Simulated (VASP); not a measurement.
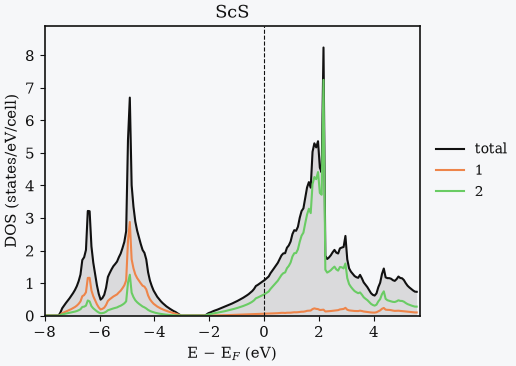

Density of states. Energies are counted from the Fermi level. The partial curves are projected inside the PAW spheres; the rest of the total lies in parts that aren't drawn and between the spheres.

System: rocksalt ScS, space group Fm-3m, 2 atoms in the primitive cell; cubic a = 5.217 Å.

Level of theory: PBE, VASP PAW PBE potentials, release 64 (Sc_sv, S), no spin polarisation, no spin-orbit coupling, 16×16×16 k mesh in the self-consistent step, 520 eV cutoff, Gaussian smearing of 0.05 eV; code VASP 6.6.1.

Q: Assign each number in the legend. The candidates: S, Sc.

A: 1 is S; 2 is Sc.

Q: What is the density of states at the Fermi level?

A: It is a metal. The density of states at the Fermi level is about 1.1 per eV and cell (mean within 0.25 eV), or 0.55 per atom.

The density of states was taken on a 24×24×24 mesh with the tetrahedron method. An odd number of electrons without spin polarisation forces a metal. The cell was derived from a database entry in an earlier step, so it needn't be the measured one.

The VASP run behind this (2 atoms in its input) needed 2.6 min of wall time on one MPI rank of Intel Xeon Platinum 8259CL (Skylake/Cascade Lake). Launch command: `mpirun -np 1 vasp_std > vasp.out`. The host was shared with other jobs, which can slow a run.
